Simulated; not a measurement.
This input was run:

```
crystal:
  lattice:
    - [0.0, 2.20012484, 2.20012484]
    - [2.20012484, 0.0, 2.20012484]
    - [2.20012484, 2.20012484, 0.0]
  atoms:
    - { symbol: Nb, position: [0.5, 0.5, 0.5] }
    - { symbol: "N", position: [0.0, 0.0, 0.0] }
  symmetry: { tolerance: 0.0003 }
kpoints:
  mp_grid: { grid: [13, 13, 13], shift: [0, 0, 0] }
  band_path:
    path:
      - [0.0, 0.0, 0.0]
      - [0.5, 0.0, 0.5]
      - [0.625, 0.25, 0.625]
      - [0.375, 0.375, 0.75]
      - [0.0, 0.0, 0.0]
      - [0.5, 0.5, 0.5]
      - [0.5, 0.25, 0.75]
      - [0.5, 0.0, 0.5]
    npoints: 20
magnetization:
  spin_polarized: false
scf:
  occupations: { method: fermi_dirac }
  lower_state_search: "off"
  max_iter: 200
hamiltonian:
  pseudopotentials: { kind: paw }
  xc: r2scan
basis:
  ecutwfc: 500
  fft_grid_basis: typed
output:
  forces: true
  stress: true
  eigenvalues: true
  bader: true
  populations: true
  elf: true
  write_potential: true
  volumetric_format: npy
  dos:
    e_range: [-12, 8]
    de: 0.05
    projected: { site_lists: { "N": ["N"], Nb: [Nb] } }
checkpoint:
  read: saved_state
```

Command:
```bash
dft run input.yaml --threads 1 --pin off --max-ram 2560MiB --backend cpu --events-out ev --progress --plain --runs-dir out
```

What does the calculation give for the electronic structure? The path is Γ–X–U–K–Γ–L–W–X.

A metal: bands cross the Fermi level along this path. At K the nearest levels lie 1.97 eV below and 1.99 eV above the Fermi level. The density of states at the Fermi level is about 0.84 per eV and cell (mean within 0.25 eV), or 0.42 per atom. By projected weight, the states within 0.3 eV of the Fermi level are Nb 4d (85 %) and N 2p (15 %).

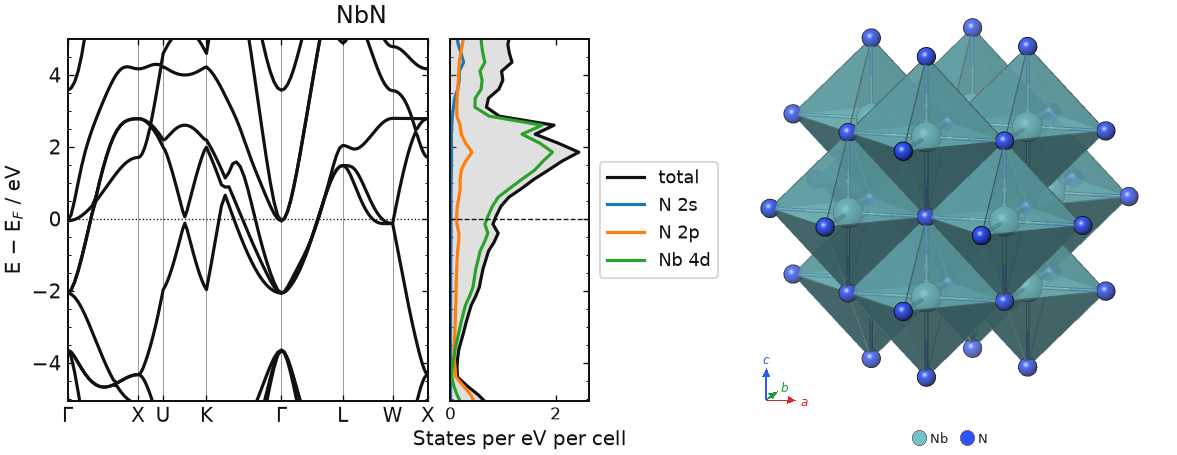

Band structure and density of states, beside the structure. Energies are counted from the Fermi level. The path runs straight from each named point to the next. The partial curves are projected on Löwdin-orthogonalised atomic shells.

The run behind this (2 atoms in its input) took 14 s on one thread of Intel Xeon Platinum 8375C (Ice Lake), with a peak memory of 0.46 GiB. The host was shared, so the time is rough. The program was a development build.
